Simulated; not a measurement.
## TiO$_{2}$: geometry relaxation (part 2 of 3)

Continued. System: TiO$_{2}$ (slab, 24 atoms in the cell). Method: DFT PBE+D3(BJ), scalar-relativistic, plane waves, PAW, no spin polarisation; cutoff 420 eV, 2×3×1 k-mesh, Gaussian smearing of 0.05 eV. The structure derives from an entry of the Crystallography Open Database. The input holds or restrains some coordinates. It belongs to a series of runs on one base structure; here: clean slab, lower planes held.

Geometry of the input (Å; fractional positions):
```
7.5747  0.0000  0.0000
-1.8937  5.1467  0.0000
0.0000  0.0000  21.8679
O  0.1577  0.6306  0.3658
O  0.6577  0.6306  0.3658
Ti 0.0677  0.2708  0.3993
Ti 0.5677  0.2708  0.3993
O  0.2996  0.1983  0.4061
O  0.7996  0.1983  0.4061
O  0.4777  0.9109  0.4329
O  0.9777  0.9109  0.4329
Ti 0.2096  0.8385  0.4396
Ti 0.7096  0.8385  0.4396
O  0.1196  0.4786  0.4731
O  0.6196  0.4786  0.4731
O  0.2253  0.9014  0.5269
O  0.7253  0.9014  0.5269
Ti 0.1354  0.5415  0.5604
Ti 0.6354  0.5415  0.5604
O  0.3673  0.4691  0.5671
O  0.8673  0.4691  0.5671
O  0.5454  0.1817  0.5939
O  0.0454  0.1817  0.5939
Ti 0.2773  0.1092  0.6007
Ti 0.7773  0.1092  0.6007
O  0.1873  0.7494  0.6342
O  0.6873  0.7494  0.6342
```

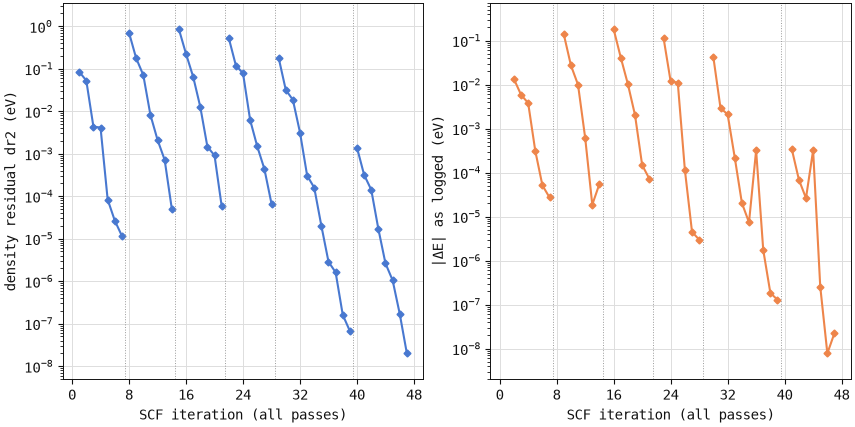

*Convergence of the self-consistent field: density residual dr2 and size of the energy change against the SCF iteration. The dotted lines part the SCF passes of the relaxation: geometry steps, rejected trials and re-solves on a re-selected basis.*

The 6 passes take 7 to 11 iterations each, 47 in all.

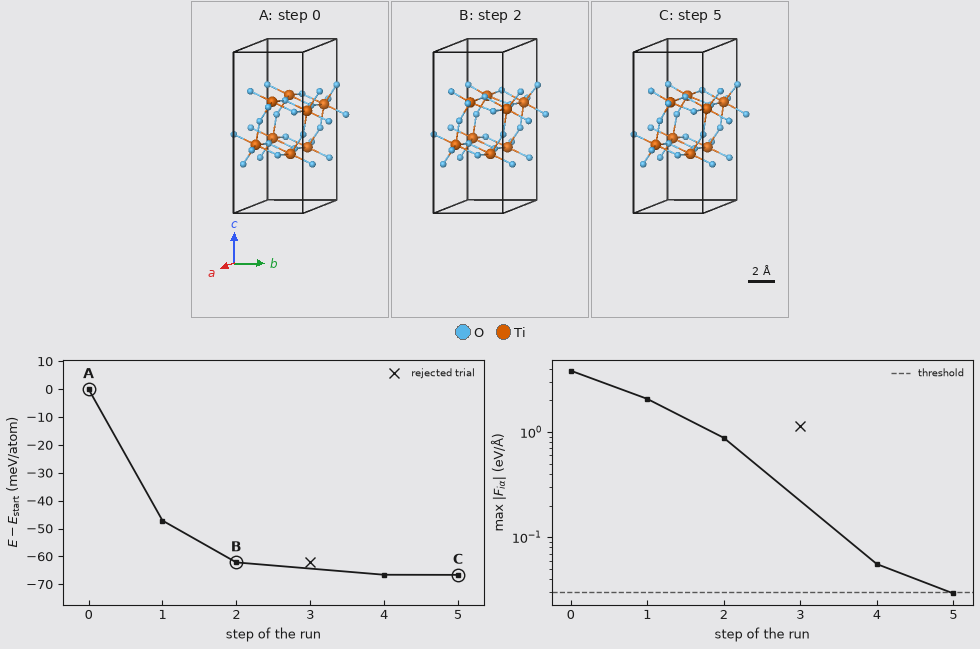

*Frames of the restrained relaxation (ball-and-stick view of the cell of the calculation, with the vacuum cut short (origin shifted), with bonded neighbours outside it, seen slightly off an axis) above the curves, on which the letters mark them (the first geometry is step 0 here and step 1 in the log).*

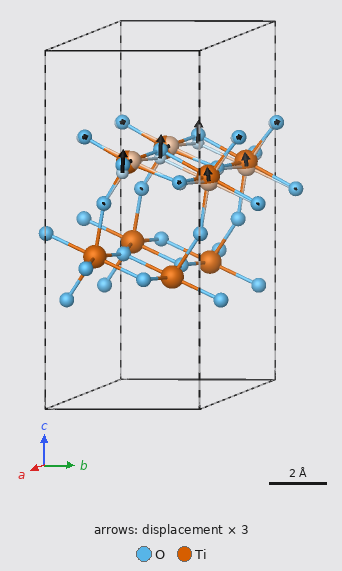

*Start (faint) and end (solid) with the displacements as black arrows, magnified 3 times (ball-and-stick view of the cell of the calculation, with the vacuum cut short (origin shifted), with bonded neighbours outside it, seen slightly off an axis).*

The largest moves, 0.29 Å, are those of O19 and O20. Largest moves by element: O 0.29 Å, Ti 0.18 Å. The lattice vectors keep their values. Distances before and after: Ti15–Ti21 3.051 → 2.867 Å, Ti21–O23 1.992 → 1.821 Å, O11–Ti15 1.936 → 2.104 Å, O13–Ti21 1.936 → 1.777 Å. Among the angles that change: O13–Ti21–O19 92.5° → 103.0°, O19–Ti21–O20 156.1° → 146.3°, Ti21–O20–Ti22 156.1° → 146.3°. The energy falls by 66.6 meV per atom in 5 geometry steps. The largest force component left free by the constraints goes from 3.8 to 0.029 eV/Å. The line search rejected the trial step at point 3 (counted from 0) and went back. (Atoms are counted from 1 in the order of the input.)

```
WARN: The output density's exchange-correlation potential varies sharply where the density is thin. Do not read a vacuum level from v_tot or v_xc, or from such a field of the output density. On a cell that repeats whose density bears no net charge and no dipole along the vacuum's axis use v_es (v_loc + v_h of the components); under efield.dipole_correction with no amplitude use v_es + v_field, which holds any external_charges[].barrier, or the levels of the report's work_function block, which leave it out; under a non-zero efield.amplitude the vacuum is tilted and has no level; on a cell that repeats and bears such a dipole with no correction it is tilted too, and efield.dipole_correction with no amplitude gives each side of its ramp a level where efield: is served; in a cell that repeats whose density bears a net charge (total_charge, or a fill off its count) it is curved and has none; of a slab under crystal.periodic whose density bears no net charge use v_es, which has a level on each side, short of where the two are joined; of another it falls or rises all the way out and has none; of a slab beside external_charges read slab_vacuum_level instead, which it has where they leave it neutral. The grid or the basis barely resolves most such structure, and the values can differ between equally converged runs; as a rule a tighter scf.convergence.dr2_threshold does not remove it. Where the density itself ripples (under the LDA too) a higher basis.ecutwfc lessens it. The files hold the spikes' plane waves up to the density's cutoff. Files: v_tot_of_output_density and the like, and their columns of v_z.tsv (output.write_potential); v_xc_of_output_density and the like, and their columns of v_comp_z.tsv (output.write_potential_components). Measured: with its Gaussian average of σ = 0.25 Å subtracted twice, the exchange-correlation potential is over 0.1 eV at 144 of the grid points where the equally averaged density (valence and model cores) is under 1e-3 e/Å³, and 0.262 eV at the most among them, at an averaged density of 7.1e-7 e/Å³. The input density's (outcome.potential() and, of a run that writes arrays, v_tot and v_xc) is over 0.1 eV, so measured, at 100 points of its own thin density, 0.183 eV at the most. See output.write_potential in the manual, Limitations
SCF converged after 8 iterations
Free energy (F): -29109.722231 eV
Harris-Foulkes:  -29109.722231 eV  (|F-HF|=8.63e-9)
Internal energy: -29109.722231 eV  (E = F + TS)
E sigma→0 (E₀):  -29109.722231 eV
Fermi energy:    -1.118927 eV
Dipole field:    D = -0.006443 V/Å  (p = -0.030356 e·Å, saw-weighted, corrected)
Work function:   Φ+ = 5.8313 eV   Φ− = 5.6904 eV
Levels:          The Fermi level and band energies are counted from a zero that moves with the ramp; work functions are not
--- Per-component energies (eV) ---
  E_band       = -3665.938375
  E_kinetic    = 4967.183778
  E_local      = -162880.336763  (includes V_loc(G=0)·N_el)
  E_nonlocal   = 791.102451
  E_hartree    = 78922.570113
  E_xc         = -1962.839669
  E_vxc        = -2484.594881  (∫ρ·V_xc dr)
  E_paw        = -10888.086964  (= ΣΔE_a)
  E_vpaw       = -1904.522071  (= ΣTr[D̂ρ^β])
  E_aug_tail   = 0.040043  (compensation charges beyond the density's cutoff)
  E_efield     = 0.000098  (sawtooth field / dipole correction)
  E_vefield    = 0.047773  (∫n·V_field dr)
  E_ewald      = 61944.396483
  E_disp       = -3.751800  (pairwise vdW)
  E_smearing   = -0.000000  (= −TS)
  E_closure    = 0.000000  (closes the sum)
  Σ components = -29109.722231   (vs F -29109.722231, Δ=0.00e0)
--- Forces (eV/Å), atoms counted from 1 ---
  atom   1  O      0.00062336    -1.54313603     1.09615182
  atom   2  O      0.00062336    -1.54313603     1.09615182
  atom   3  Ti    -0.00055574     4.07882857     2.06596867
  atom   4  Ti    -0.00055574     4.07882857     2.06596867
  atom   5  O      0.00008612     0.19908793    -1.09169074
  atom   6  O      0.00008612     0.19908793    -1.09169074
  atom   7  O      0.00034318     0.31564647     0.08505397
  atom   8  O      0.00034318     0.31564647     0.08505397
  atom   9  Ti     0.00003835    -2.30664132    -2.38059288
  atom  10  Ti     0.00003835    -2.30664132    -2.38059288
  atom  11  O     -0.00053957    -0.74392212     0.22007231
  atom  12  O     -0.00053957    -0.74392212     0.22007231
  atom  13  O     -0.00000121     0.00826989     0.00836232
  atom  14  O     -0.00000121     0.00826989     0.00836232
  atom  15  Ti    -0.00013039     0.00314320    -0.00432043
  atom  16  Ti    -0.00013039     0.00314320    -0.00432043
  atom  17  O      0.00015224    -0.01637075    -0.01992692
  atom  18  O      0.00015224    -0.01637075    -0.01992692
  atom  19  O     -0.00011523    -0.00754882     0.01729125
  atom  20  O     -0.00011523    -0.00754882     0.01729125
  atom  21  Ti     0.00010928     0.02922401     0.00853295
  atom  22  Ti     0.00010928     0.02922401     0.00853295
  atom  23  O     -0.00001069    -0.01656313    -0.00492889
  atom  24  O     -0.00001069    -0.01656313    -0.00492889
  max |Σ_I F_I| component: 5.32e-5 eV/Å
--- Band table (eV) ---
  k-point 0: bands = ["-58.8835", "-58.8805", "-58.8449", "-58.8397", "-58.6832", "-58.6820", "-58.4578", "-58.4568", "-35.3641", "-35.3226", "-35.2419", "-35.2411", "-35.2097", "-35.1894", "-35.1148", "-35.1087", "-35.0989", "-35.0938", "-35.0870", "-35.0851", "-35.0849", "-35.0529", "-34.9155", "-34.8671", "-34.8590", "-34.8483", "-34.7695", "-34.7407", "-34.7398", "-34.7182", "-34.6645", "-34.6536", "-19.8662", "-19.5811", "-19.4411", "-19.1657", "-18.8375", "-18.8339", "-18.7723", "-18.6855", "-18.6239", "-18.5364", "-18.4260", "-18.4040", "-18.2767", "-18.1994", "-17.3402", "-17.3284", "-6.8412", "-6.7160", "-6.6677", "-6.6490", "-6.6025", "-6.5569", "-6.5202", "-6.3718", "-6.1610", "-6.0812", "-6.0732", "-6.0729", "-6.0152", "-5.7270", "-5.6700", "-5.6245", "-5.4509", "-5.2464", "-5.2143", "-4.9464", "-4.9139", "-4.8589", "-4.7623", "-4.7606", "-4.7125", "-4.6968", "-4.3903", "-4.3684", "-4.3056", "-4.1668", "-4.1056", "-3.9876", "-3.9560", "-3.8068", "-3.6604", "-3.5661", "-3.4487", "-3.3073", "-3.2884", "-3.1976", "-3.1892", "-3.1526", "-2.8954", "-2.7788", "-2.4761", "-2.4599", "-2.4027", "-2.1579", "-0.0800", "0.4181", "0.5774", "0.6447", "0.7185", "0.7880", "0.9331", "0.9450", "1.0638", "1.1058", "1.1733", "1.2360", "1.2973", "1.3160", "1.4560", "1.4666", "1.4890", "1.5844", "1.6797", "1.7868", "1.8575", "1.9167", "2.0864", "2.2237"]
  k-point 1: bands = ["-58.8828", "-58.8805", "-58.8414", "-58.8397", "-58.6856", "-58.6832", "-58.4586", "-58.4568", "-35.3240", "-35.2964", "-35.2420", "-35.2383", "-35.2098", "-35.1859", "-35.1106", "-35.1058", "-35.0933", "-35.0906", "-35.0870", "-35.0861", "-35.0814", "-35.0646", "-34.9204", "-34.9093", "-34.8632", "-34.8533", "-34.7705", "-34.7495", "-34.7394", "-34.7162", "-34.6761", "-34.6642", "-19.6879", "-19.4913", "-19.4413", "-19.2683", "-18.8460", "-18.8327", "-18.7743", "-18.6873", "-18.6211", "-18.5299", "-18.5277", "-18.4114", "-18.3269", "-18.1993", "-17.3726", "-17.3285", "-6.8432", "-6.7089", "-6.6761", "-6.6414", "-6.6041", "-6.5614", "-6.4850", "-6.3554", "-6.1473", "-6.1219", "-6.0712", "-6.0581", "-5.9494", "-5.7592", "-5.6556", "-5.6363", "-5.3942", "-5.3256", "-5.3185", "-5.0042", "-4.9073", "-4.8960", "-4.8767", "-4.7556", "-4.7353", "-4.6034", "-4.5537", "-4.5185", "-4.1398", "-4.0823", "-3.8825", "-3.7601", "-3.7480", "-3.6711", "-3.5107", "-3.4960", "-3.4490", "-3.4181", "-3.3202", "-3.3196", "-3.2643", "-3.1097", "-3.0200", "-2.7960", "-2.5743", "-2.5304", "-2.5206", "-2.2332", "-0.0278", "0.4748", "0.6124", "0.6683", "0.7538", "0.7890", "0.8293", "0.9143", "1.0857", "1.1410", "1.1821", "1.2280", "1.2873", "1.3036", "1.3064", "1.4627", "1.4685", "1.5630", "1.6272", "1.7851", "1.9400", "1.9800", "2.1004", "2.2041"]
  k-point 2: bands = ["-58.8820", "-58.8820", "-58.8423", "-58.8423", "-58.6826", "-58.6826", "-58.4573", "-58.4573", "-35.3451", "-35.3451", "-35.2397", "-35.2397", "-35.1663", "-35.1663", "-35.1430", "-35.1430", "-35.0968", "-35.0968", "-35.0876", "-35.0876", "-35.0666", "-35.0666", "-34.8950", "-34.8950", "-34.8518", "-34.8518", "-34.7495", "-34.7495", "-34.7376", "-34.7376", "-34.6577", "-34.6577", "-19.6196", "-19.6196", "-19.2305", "-19.2305", "-19.0246", "-19.0246", "-18.6765", "-18.6765", "-18.6302", "-18.6302", "-18.4224", "-18.4224", "-18.2495", "-18.2495", "-17.3319", "-17.3319", "-6.8761", "-6.8761", "-6.7454", "-6.7454", "-6.5965", "-6.5965", "-6.4815", "-6.4815", "-6.0530", "-6.0530", "-5.9597", "-5.9597", "-5.6626", "-5.6626", "-5.4932", "-5.4932", "-5.1993", "-5.1993", "-4.9840", "-4.9840", "-4.8670", "-4.8670", "-4.8206", "-4.8206", "-4.7154", "-4.7154", "-4.6191", "-4.6191", "-4.2678", "-4.2678", "-4.1433", "-4.1433", "-3.9658", "-3.9658", "-3.6382", "-3.6382", "-3.3269", "-3.3269", "-3.2140", "-3.2140", "-3.0817", "-3.0817", "-2.8854", "-2.8854", "-2.4566", "-2.4566", "-2.2789", "-2.2789", "0.4709", "0.4709", "0.6937", "0.6937", "0.7306", "0.7306", "0.8225", "0.8225", "0.8770", "0.8770", "1.0178", "1.0178", "1.2207", "1.2207", "1.2865", "1.2865", "1.3814", "1.3814", "1.5371", "1.5371", "1.7965", "1.7965", "1.9716", "1.9716"]
  k-point 3: bands = ["-58.8818", "-58.8814", "-58.8416", "-58.8395", "-58.6855", "-58.6834", "-58.4579", "-58.4574", "-35.3305", "-35.2823", "-35.2389", "-35.2369", "-35.1660", "-35.1659", "-35.1515", "-35.1451", "-35.1034", "-35.0942", "-35.0845", "-35.0782", "-35.0716", "-35.0667", "-34.9215", "-34.8958", "-34.8684", "-34.8610", "-34.7484", "-34.7471", "-34.7439", "-34.7394", "-34.6759", "-34.6627", "-19.5824", "-19.4537", "-19.2067", "-19.1347", "-19.1059", "-19.0389", "-18.6767", "-18.6597", "-18.6404", "-18.6311", "-18.5419", "-18.4519", "-18.3093", "-18.2636", "-17.3642", "-17.3405", "-6.8926", "-6.8823", "-6.8527", "-6.7825", "-6.6379", "-6.6113", "-6.4753", "-6.4267", "-6.0346", "-5.9022", "-5.8830", "-5.8068", "-5.6967", "-5.6666", "-5.5210", "-5.4299", "-5.2804", "-5.2012", "-5.0450", "-5.0022", "-4.9053", "-4.8853", "-4.8191", "-4.7617", "-4.7455", "-4.6630", "-4.6212", "-4.5944", "-4.3860", "-4.2993", "-4.1442", "-4.0597", "-3.8848", "-3.7459", "-3.7094", "-3.6949", "-3.5109", "-3.3478", "-3.1974", "-3.1329", "-3.1061", "-3.0156", "-2.8877", "-2.8754", "-2.5679", "-2.4502", "-2.2776", "-2.2476", "0.4449", "0.4466", "0.5507", "0.6642", "0.7399", "0.8011", "0.8348", "0.8360", "0.8999", "0.9631", "1.0107", "1.0499", "1.1437", "1.2080", "1.2785", "1.3195", "1.3734", "1.3987", "1.5454", "1.5463", "1.7170", "1.7633", "1.8918", "1.9670"]
```

Cost: a run of the PBE+D3(BJ) relaxation behind this (24 atoms in its input) took 63 s of wall time on 8 threads of Intel Xeon Platinum 8259CL (Skylake/Cascade Lake), with a peak memory of 1.9 GiB. Launch command: `dft run input.yaml --threads 8 --pin off --max-ram 20480MiB --backend cpu --events-out ev --progress --plain --runs-dir out`. The host was shared, and the program was a development build.
